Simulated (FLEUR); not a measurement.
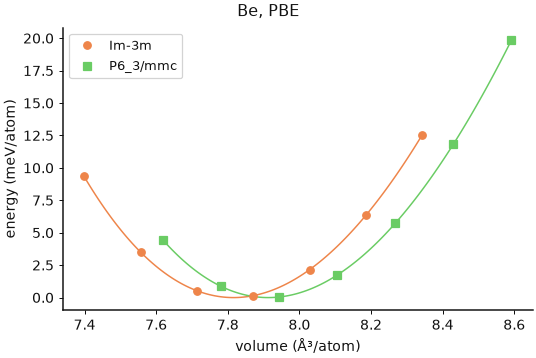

Figure. Energy against volume, with one curve for each structure, for Be. Each energy curve has its own zero, so the curves don't rank the structures.

Settings that differ: Im-3m: k mesh 15×15×15; P6_3/mmc: k mesh 13×13×8.

The fitted equilibrium volumes, smallest first, are Im-3m 7.816, P6_3/mmc 7.913 Å³/atom. The fitted bulk moduli, smallest first, are P6_3/mmc 123.2, Im-3m 124.3 GPa.

Computed with FLEUR MaX-R8.1 (later development tree): all-electron LAPW DFT, no spin polarisation; energies at scaled volumes of the given cell, shape and fractions fixed, counted from the fit's minimum, third-order Birch-Murnaghan fit. Level: PBE.

```tsv
setting	value
occupations	Fermi–Dirac
smearing width	0.05 eV
potentials	all electron
```
